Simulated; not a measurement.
## TiAl3: a changed input and its effect

System: TiAl3 (P1, 4 atoms in the cell).
Method of run 1: DFT PBEsol, scalar-relativistic, plane waves, PAW, no spin polarisation.

The structure derives from a Materials Project entry. Text and figures count atoms from 1; the logs count them from 0 in places.

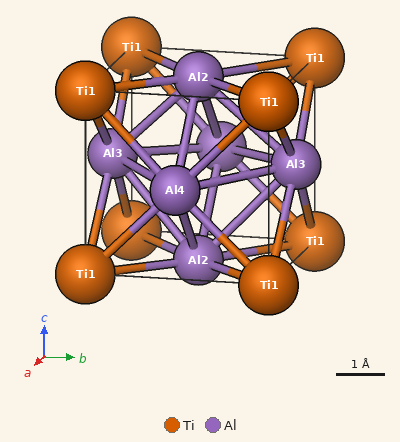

The input geometry (ball-and-stick view of the cell of the calculation, seen slightly off an axis; atoms are numbered from 1 in the order of the input). An atom can appear more than once, as a periodic image. Near neighbours in the periodic cell (some may lie outside the picture): Ti has 12 Al at 2.63 to 2.97 Å; Al has 8 Al at 2.56 to 3.04 Å and 4 Ti at 2.63 to 2.97 Å.

### The input, run 1
```yaml
crystal:
  lattice:
    - [3.9483448101, 0.0, 0.0]
    - [0.0, 3.9483448101, 0.0]
    - [0.0, 0.0, 3.9483448101]
  atoms:
    - { symbol: Ti, position: [-0.0109952631, -0.0038469353, -0.0060327477] }
    - { symbol: Al, position: [0.5451888481, 0.5009906447, -0.0052270803] }
    - { symbol: Al, position: [0.489083683, 0.0197851906, 0.5341515961] }
    - { symbol: Al, position: [-0.0232772681, 0.4830711, 0.4771082319] }
basis:
  ecutwfc: 420
kpoints:
  mp_grid: { grid: [12, 12, 12] }
hamiltonian:
  xc: pbesol
scf:
  occupations: { method: gaussian, width: 0.15 }
output:
  forces: true
  stress: true
  eigenvalues: true
```

Launched with:
```bash
dft run input.yaml --threads 2 --pin off --max-ram 5120MiB --backend cpu --events-out ev --progress --plain --runs-dir out
```

Hardware: 2 threads of Arm Neoverse V2, 24 GiB of memory available, shared host.

### Output, shortened to warnings, some set-up lines, iterations and results (run 1)
```
Basis set: ecut = 420 eV, 1213 PW (Γ), exchange–correlation on 54×54×54 points (8 copies of the dense FFT grid, shifted against one another)
Symmetry: 1 space group operations
k-points: 868 of 1728 (time reversal used)
Initial density: superposition of atomic densities (neutral atoms: chi_scale 0, normalization atom), corrected by the library's trained network
[...]
SCF iter   1: F=—  HF=-4048.678011 eV  |F-HF|=—  |Δ(HF+E_count)|=         —  Δρ=3.12e-3  dr2=6.29e-3  ethr=1.77e-3  ⟨swp⟩=5.3  Hψ=73890  notcnv=0
SCF iter   2: F=—  HF=-4048.676607 eV  |F-HF|=—  |Δ(HF+E_count)|=   1.40e-3  Δρ=1.73e-3  dr2=2.34e-3  ethr=3.00e-5  ⟨swp⟩=1.0  Hψ=19970  notcnv=0
SCF iter   3: F=—  HF=-4048.676041 eV  |F-HF|=—  |Δ(HF+E_count)|=   5.66e-4  Δρ=2.08e-4  dr2=4.37e-5  ethr=1.12e-5  ⟨swp⟩=2.4  Hψ=22832  notcnv=0
SCF iter   4: F=—  HF=-4048.676038 eV  |F-HF|=—  |Δ(HF+E_count)|=   2.84e-6  Δρ=4.05e-5  dr2=9.58e-7  ethr=2.08e-7  ⟨swp⟩=2.5  Hψ=18450  notcnv=0
SCF iter   5: F=-4048.676038 eV  HF=-4048.676038 eV  |F-HF|=4.51e-8  |Δ(HF+E_count)|=   1.53e-7  Δρ=9.93e-6  dr2=7.61e-8  ethr=4.56e-9  ⟨swp⟩=2.3  Hψ=16737  notcnv=0
SCF iter   6: F=-4048.676038 eV  HF=-4048.676038 eV  |F-HF|=9.01e-10  |Δ(HF+E_count)|=   1.93e-8  Δρ=1.86e-6  dr2=1.77e-9  ethr=3.63e-10  ⟨swp⟩=2.1  Hψ=45190  notcnv=0
SCF 1 converged in 6 iterations: F = -4048.676038 eV  dr2 = 1.77e-9
SCF converged after 6 iterations
Free energy (F): -4048.676038 eV
Harris-Foulkes:  -4048.676038 eV  (|F-HF|=9.01e-10)
Internal energy: -4048.648748 eV  (E = F + TS)
E sigma→0 (E₀):  -4048.662393 eV
Entropy (-TS):   -0.027290 eV (-6.823 meV/atom)
Fermi energy:    10.442567 eV
--- Per-component energies (eV) ---
  E_band       = -145.519001
  E_kinetic    = 347.120782
  E_local      = -1189.899512  (includes V_loc(G=0)·N_el)
  E_nonlocal   = 42.709618
  E_hartree    = 525.057935
  E_xc         = -217.225948
  E_vxc        = -211.974586  (∫ρ·V_xc dr)
  E_paw        = -2388.468662  (= ΣΔE_a)
  E_vpaw       = -183.591613  (= ΣTr[D̂ρ^β])
  E_aug_tail   = 0.000100  (compensation charges beyond the density's cutoff)
  E_ewald      = -1168.139863
  E_core_change = 0.196801  (= ΣΔE_core)
  E_smearing   = -0.027290  (= −TS)
  E_closure    = -0.000000  (closes the sum)
  Σ components = -4048.676038   (vs F -4048.676038, Δ=0.00e0)
--- Forces (eV/Å), atoms counted from 1 ---
  atom   1  Ti     0.84943800    -0.03593543     0.37258531
  atom   2  Al    -1.79226405     0.13911363     0.15736282
  atom   3  Al    -0.08885663    -0.74053673    -1.16401291
  atom   4  Al     1.03168458     0.63736176     0.63406654
  max |Σ_I F_I| component: 3.23e-6 eV/Å
--- Stress (GPa, compression-positive) ---
        2.942212       0.727612       0.806758
        0.727612       2.441911       0.535974
        0.806758       0.535974       2.616680
  P = ⅓ Tr σ = 2.6669 GPa (26.669 kbar)
```

The input of run 2 differs as follows (lines with − go, lines with + come):
```diff
-    - { symbol: Ti, position: [-0.0109952631, -0.0038469353, -0.0060327477] }
-    - { symbol: Al, position: [0.5451888481, 0.5009906447, -0.0052270803] }
-    - { symbol: Al, position: [0.489083683, 0.0197851906, 0.5341515961] }
-    - { symbol: Al, position: [-0.0232772681, 0.4830711, 0.4771082319] }
+    - { symbol: Ti, position: [-0.0377845493, -0.0297797089, -0.0210992695] }
+    - { symbol: Al, position: [0.501639903, 0.4952671941, 0.0248180438] }
+    - { symbol: Al, position: [0.5371120595, 0.0367744425, 0.5231000355] }
+    - { symbol: Al, position: [-0.0009674131, 0.4977380723, 0.4731811902] }
```

How does run 2 compare with run 1?

With the same functional and potentials, run 2 lies 51.3 meV per atom higher. The pressure goes from 2.67 to 3.99 GPa. The largest force goes from 1.805 to 2.572 eV/Å. The number of SCF iterations is the same.

### Output, shortened to warnings, some set-up lines, iterations and results (run 2)
```
Basis set: ecut = 420 eV, 1213 PW (Γ), exchange–correlation on 54×54×54 points (8 copies of the dense FFT grid, shifted against one another)
Symmetry: 1 space group operations
k-points: 868 of 1728 (time reversal used)
Initial density: superposition of atomic densities (neutral atoms: chi_scale 0, normalization atom), corrected by the library's trained network
[...]
SCF iter   1: F=—  HF=-4048.472419 eV  |F-HF|=—  |Δ(HF+E_count)|=         —  Δρ=3.27e-3  dr2=4.71e-3  ethr=1.77e-3  ⟨swp⟩=5.3  Hψ=74410  notcnv=0
SCF iter   2: F=—  HF=-4048.471273 eV  |F-HF|=—  |Δ(HF+E_count)|=   1.15e-3  Δρ=1.69e-3  dr2=1.58e-3  ethr=2.24e-5  ⟨swp⟩=1.1  Hψ=20932  notcnv=0
SCF iter   3: F=—  HF=-4048.470915 eV  |F-HF|=—  |Δ(HF+E_count)|=   3.58e-4  Δρ=2.84e-4  dr2=7.99e-5  ethr=7.53e-6  ⟨swp⟩=2.1  Hψ=22278  notcnv=0
SCF iter   4: F=—  HF=-4048.470926 eV  |F-HF|=—  |Δ(HF+E_count)|=   1.06e-5  Δρ=3.50e-5  dr2=6.64e-7  ethr=3.81e-7  ⟨swp⟩=2.7  Hψ=18523  notcnv=0
SCF iter   5: F=-4048.470926 eV  HF=-4048.470926 eV  |F-HF|=2.18e-8  |Δ(HF+E_count)|=   6.39e-8  Δρ=9.06e-6  dr2=5.23e-8  ethr=3.16e-9  ⟨swp⟩=2.2  Hψ=20264  notcnv=0
SCF iter   6: F=-4048.470926 eV  HF=-4048.470926 eV  |F-HF|=1.29e-9  |Δ(HF+E_count)|=   1.36e-8  Δρ=1.94e-6  dr2=1.78e-9  ethr=2.49e-10  ⟨swp⟩=2.0  Hψ=47485  notcnv=0
SCF 1 converged in 6 iterations: F = -4048.470926 eV  dr2 = 1.78e-9
SCF converged after 6 iterations
Free energy (F): -4048.470926 eV
Harris-Foulkes:  -4048.470926 eV  (|F-HF|=1.29e-9)
Internal energy: -4048.442553 eV  (E = F + TS)
E sigma→0 (E₀):  -4048.456740 eV
Entropy (-TS):   -0.028372 eV (-7.093 meV/atom)
Fermi energy:    10.391578 eV
--- Per-component energies (eV) ---
  E_band       = -145.395108
  E_kinetic    = 347.530681
  E_local      = -1192.025280  (includes V_loc(G=0)·N_el)
  E_nonlocal   = 43.040842
  E_hartree    = 525.961223
  E_xc         = -217.308089
  E_vxc        = -212.069474  (∫ρ·V_xc dr)
  E_paw        = -2388.615965  (= ΣΔE_a)
  E_vpaw       = -183.794121  (= ΣTr[D̂ρ^β])
  E_aug_tail   = 0.000101  (compensation charges beyond the density's cutoff)
  E_ewald      = -1167.222869
  E_core_change = 0.196801  (= ΣΔE_core)
  E_smearing   = -0.028372  (= −TS)
  E_closure    = 0.000000  (closes the sum)
  Σ components = -4048.470926   (vs F -4048.470926, Δ=0.00e0)
--- Forces (eV/Å), atoms counted from 1 ---
  atom   1  Ti     2.12103379     1.04457363     1.01321292
  atom   2  Al    -0.67200060     0.03143120    -0.77470778
  atom   3  Al    -1.83792644    -1.13706725    -0.95865210
  atom   4  Al     0.38889773     0.06106929     0.72015064
  max |Σ_I F_I| component: 6.87e-6 eV/Å
--- Stress (GPa, compression-positive) ---
        4.893618       1.660860       2.543872
        1.660859       2.218314      -0.727679
        2.543872      -0.727679       4.871317
  P = ⅓ Tr σ = 3.9944 GPa (39.944 kbar)
```

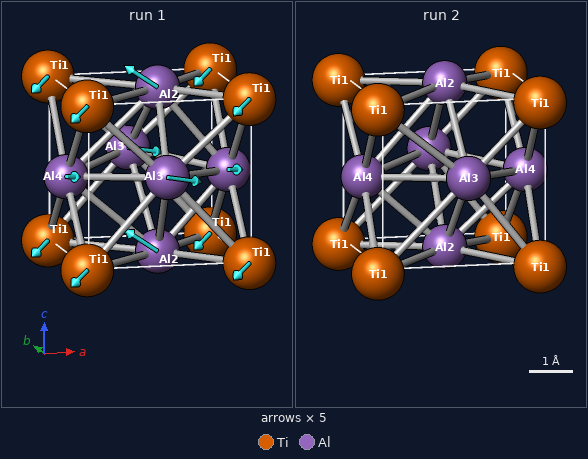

The two input geometries at one scale (ball-and-stick view of the cell of the calculation, seen slightly off an axis). The teal arrows on the first give the shifts of the atoms relative to the cell, with their mean removed, magnified 5 times. The largest moves, 0.21 Å, are those of Al2 and Al3. By element the largest moves are Al 0.21 Å, Ti 0.16 Å. (The mean shift of all atoms is removed.) The lattice vectors keep their values. Among the contacts that change: Al2–Al4 2.944 → 2.659 Å, Ti1–Al3 2.908 → 3.137 Å, Al2–Al3 2.863 → 2.677 Å, Ti1–Al4 2.709 → 2.858 Å.

### The two runs side by side

```tsv
quantity	run 1	run 2
outcome	converged	converged
free energy per atom (eV)	−1012.1690	−1012.1177
energy per atom, smearing taken to zero (eV)	−1012.1656	−1012.1142
gap on the mesh (eV)	0.00	0.00
pressure (GPa)	2.67	3.99
largest force (eV/Å)	1.805	2.572
SCF iterations	6	6
irreducible k-points	868	868
plane waves at Γ	1213	1213
wall time (shared host)	32 s	34 s
```
